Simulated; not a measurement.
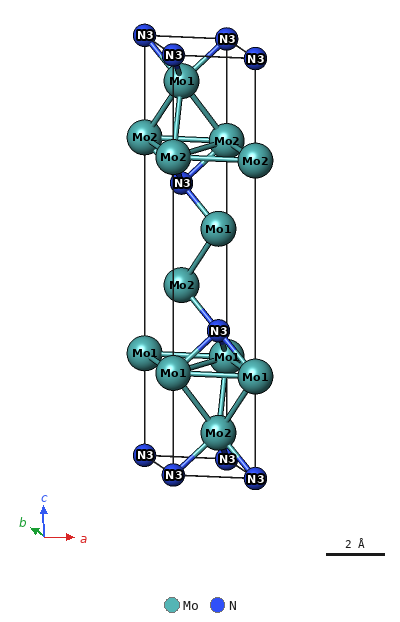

Fig. 1: The input geometry of run 1 (ball-and-stick view of the cell 3 times as large as that of the calculation, set on its symmetry axes, seen slightly off an axis; atoms are numbered from 1 in the order of the input). An atom can appear more than once, as a periodic image. Near neighbours in the periodic cell (some may lie outside the picture): Mo has 9 Mo at 2.83 to 2.88 Å and 3 N at 2.15 Å; N has 6 Mo at 2.15 Å.

# Mending a single-point calculation on Mo2N

System: Mo2N (R-3m, 3 atoms in the cell).
Method of run 1: DFT r2SCAN, scalar-relativistic, plane waves, PAW.

The structure derives from a Materials Project entry. Text and figures count atoms from 1; the logs count them from 0 in places.

**Input file, run 1**
```yaml
crystal:
  lattice:
    - [1.4407811828, 0.8318354038, 5.0020960731]
    - [-1.4407811828, 0.8318354038, 5.0020960731]
    - [0.0, -1.6636708075, 5.0020960731]
  atoms:
    - { symbol: Mo, position: [0.24289148, 0.24289148, 0.24289148] }
    - { symbol: Mo, position: [0.75710852, 0.75710852, 0.75710852] }
    - { symbol: "N", position: [0.0, 0.0, 0.0] }
basis:
  ecutwfc: 500
kpoints:
  mp_grid: { grid: [18, 18, 18] }
hamiltonian:
  xc: r2scan
scf:
  occupations: { method: gaussian, width: 0.1 }
  n_extra_bands: 0
output:
  forces: true
  stress: true
  eigenvalues: true
```

Launched with:
```bash
dft run input.yaml --threads 1 --pin off --max-ram 2560MiB --backend cpu --events-out ev --progress --plain --runs-dir out
```

Hardware: 1 thread of Intel Xeon @ 2.50GHz (Skylake/Cascade Lake), 32 GiB of memory available, shared host.

**Output (run 1)**
```
Error: inconsistent input (scf.n_extra_bands, scf.occupations.method): n_bands = 17 leaves no empty band above the 17 bands per channel that the deck's 33 electrons occupy, and the occupations search for the Fermi level (a smearing at a finite width, or tetrahedra): a level found among occupied bands alone can fill a metal as an insulator; raise scf.n_extra_bands until at least 18 bands are solved (omitted, it auto-derives to 21) (see scf.n_extra_bands in the input reference)
```

### What went wrong, and how is the input to be mended?

The program refused the input: “inconsistent input (scf.n_extra_bands, scf.occupations.method): n_bands = 17 leaves no empty band above the 17 bands per channel that the deck's 33 electrons occupy, and the occupations search for the Fermi level (a smearing at a finite width, or tetrahedra): a level found among occupied bands alone can fill a metal as an insulator …”

A run of the same system that converges differs from this input as follows (lines with − go, lines with + come):
```diff
-  n_extra_bands: 0
+  populations: true
```

**Output, shortened to warnings, some set-up lines, iterations and results (run 2)**
```
Basis set: ecut = 500 eV, 895 PW (Γ), FFT grids on a1−a3, a2−a3, a3, exchange–correlation on 96×96×160 points (64 copies of the dense FFT grid, shifted against one another)
Symmetry: 12 space group operations
k-points: 580 of 5832
Initial density: superposition of atomic densities (neutral atoms: chi_scale 0, normalization atom), corrected by the library's trained network
[...]
SCF iter   1: F=—  HF=-10320.850110 eV  |F-HF|=—  |Δ(HF+E_count)|=         —  Δρ=1.39e-2  dr2=4.74e-2  dr2_τ=1.20e-1  ethr=1.77e-3  ⟨swp⟩=5.3  Hψ=53996  notcnv=0
SCF iter   2: F=—  HF=-10320.917220 eV  |F-HF|=—  |Δ(HF+E_count)|=   6.71e-2  Δρ=8.49e-3  dr2=1.61e-2  dr2_τ=1.29e-3  ethr=1.44e-4  ⟨swp⟩=2.1  Hψ=23554  notcnv=0  defer=111
SCF iter   3: F=—  HF=-10320.921524 eV  |F-HF|=—  |Δ(HF+E_count)|=   4.30e-3  Δρ=3.30e-3  dr2=5.18e-3  dr2_τ=9.12e-4  ethr=4.87e-5  ⟨swp⟩=2.0  Hψ=17035  notcnv=0  defer=111
SCF iter   4: F=—  HF=-10320.921524 eV  |F-HF|=—  |Δ(HF+E_count)|=   3.72e-9  Δρ=8.62e-4  dr2=5.72e-4  dr2_τ=1.68e-5  ethr=1.57e-5  ⟨swp⟩=2.4  Hψ=15919  notcnv=0  defer=111
SCF iter   5: F=—  HF=-10320.921479 eV  |F-HF|=—  |Δ(HF+E_count)|=   4.47e-5  Δρ=2.77e-4  dr2=2.91e-5  dr2_τ=1.68e-6  ethr=1.73e-6  ⟨swp⟩=2.0  Hψ=16034  notcnv=0  defer=111
SCF iter   6: F=—  HF=-10320.921479 eV  |F-HF|=—  |Δ(HF+E_count)|=   3.82e-7  Δρ=5.43e-5  dr2=1.06e-6  dr2_τ=5.49e-8  ethr=8.82e-8  ⟨swp⟩=2.0  Hψ=17055  notcnv=0  defer=114
SCF iter   7: F=-10320.921479 eV  HF=-10320.921479 eV  |F-HF|=1.10e-8  |Δ(HF+E_count)|=   4.40e-7  Δρ=1.13e-5  dr2=3.84e-8  dr2_τ=1.70e-9  ethr=3.03e-10  ⟨swp⟩=4.1  Hψ=52597  …
SCF 1 converged in 7 iterations: F = -10320.921479 eV  dr2 = 3.84e-8
SCF converged after 7 iterations
Free energy (F): -10320.921479 eV
Harris-Foulkes:  -10320.921479 eV  (|F-HF|=1.10e-8)
Internal energy: -10320.912828 eV  (E = F + TS)
E sigma→0 (E₀):  -10320.917154 eV
Entropy (-TS):   -0.008651 eV (-2.884 meV/atom)
Fermi energy:    20.719255 eV
--- Per-component energies (eV) ---
  E_band       = -104.901504
  E_kinetic    = 1013.120345
  E_local      = -1669.971082  (includes V_loc(G=0)·N_el)
  E_nonlocal   = 329.170659
  E_hartree    = 544.769636
  E_xc         = -417.252873
  E_vxc        = -597.344559  (∫ρ·V_xc dr)
  E_paw        = -6562.829064  (= ΣΔE_a)
  E_vpaw       = -307.865460  (= ΣTr[D̂ρ^β])
  E_aug_tail   = 0.000021  (compensation charges beyond the density's cutoff)
  E_vtau       = 38.449824  (kinetic-family band-sum trace: ∫τ·v_τ [+ j·A + Jᵃ·Aᵃ] dr)
  E_ewald      = -3557.448498
  E_core_change = -0.471972  (= ΣΔE_core)
  E_smearing   = -0.008651  (= −TS)
  E_closure    = 0.000000  (closes the sum)
  Σ components = -10320.921479   (vs F -10320.921479, Δ=0.00e0)
--- Forces (eV/Å), atoms counted from 1 ---
  atom   1  Mo     0.00000000    -0.00000000    -0.01303451
  atom   2  Mo     0.00000000     0.00000000     0.01303451
  atom   3  N     -0.00000000     0.00000000     0.00000000
  max |Σ_I F_I| component: 1.73e-18 eV/Å
--- Stress (GPa, compression-positive) ---
       -0.752289       0.000000       0.000000
        0.000000      -0.752289      -0.000000
        0.000000      -0.000000      -1.317590
  P = ⅓ Tr σ = -0.9407 GPa (-9.407 kbar)
--- Löwdin populations: 3 sites ---
  site symbol       q [e]
     0     Mo     13.5890
     1     Mo     13.5890
     2      N      5.6555
  spilling = 0.005047 (of n_electrons = 33.000000)
```

**The two runs side by side**

| quantity | run 1 | run 2 |
| --- | --- | --- |
| outcome | refused | converged |
| free energy per atom (eV) | – | −3440.3072 |
| gap on the mesh (eV) | – | 0.00 |
| pressure (GPa) | – | −0.94 |
| volume per atom (Å³) | – | 11.99 |
| largest force (eV/Å) | – | 0.013 |
| SCF iterations | – | 7 |
| irreducible k-points | – | 580 |
| plane waves at Γ | – | 895 |

Notes on run 2: The cell holds an odd number of electrons but the run has no spin polarisation.
